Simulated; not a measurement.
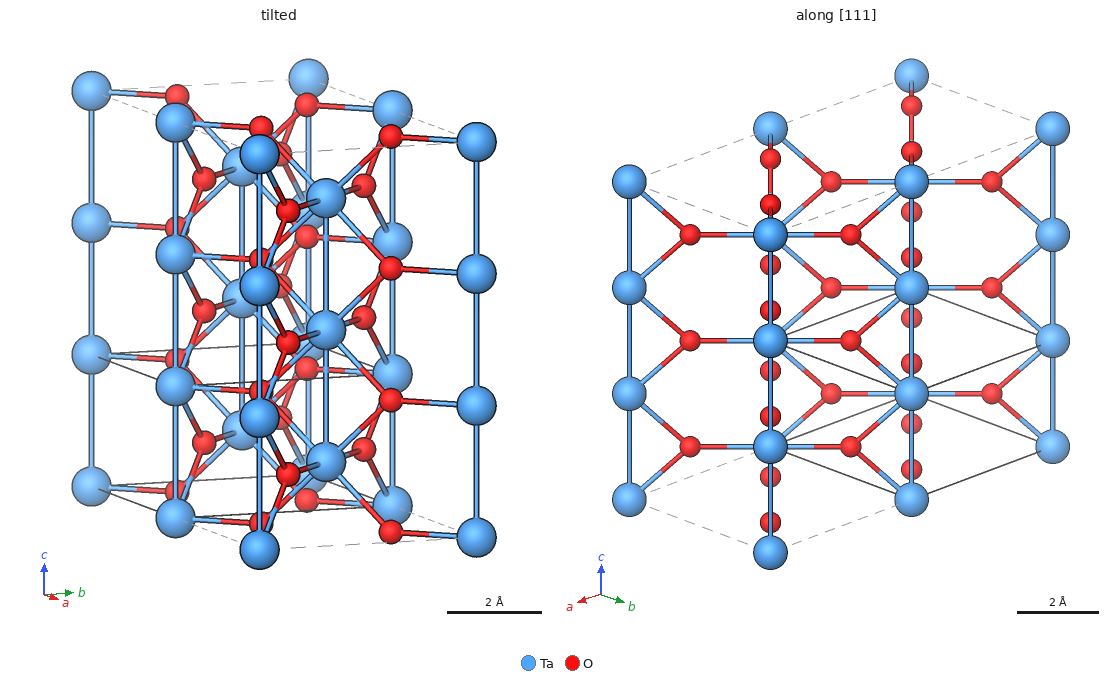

A ball-and-stick rendering, viewed slightly off an axis and along [111]. The solid frame is a single conventional unit cell within a 2×1×3 block.

Give a description of the structure.

The formula is TaO₂. The atoms follow space group P4_2/mnm (No. 136); the Bravais lattice is primitive tetragonal. It adopts the structure known as rutile. Atoms per cell: 6 (2 Ta, 4 O). Each Ta atom is coordinated by six O and two Ta (about 2.0 to 2.1 Å to O, 2.8 Å to Ta). O is coordinated by three Ta at about 2.0 to 2.1 Å. The bonds build a three-dimensional framework.

Provenance: a structure listed in the Materials Project. What is shown is the relaxed result from the program, DFT r2SCAN, scalar-relativistic, plane waves, PAW.

Time and hardware: the r2SCAN cell relaxation behind this took 4.9 min (wall time) on one thread of Intel Xeon at 2.5 GHz (Skylake/Cascade Lake). Shared host; development build.
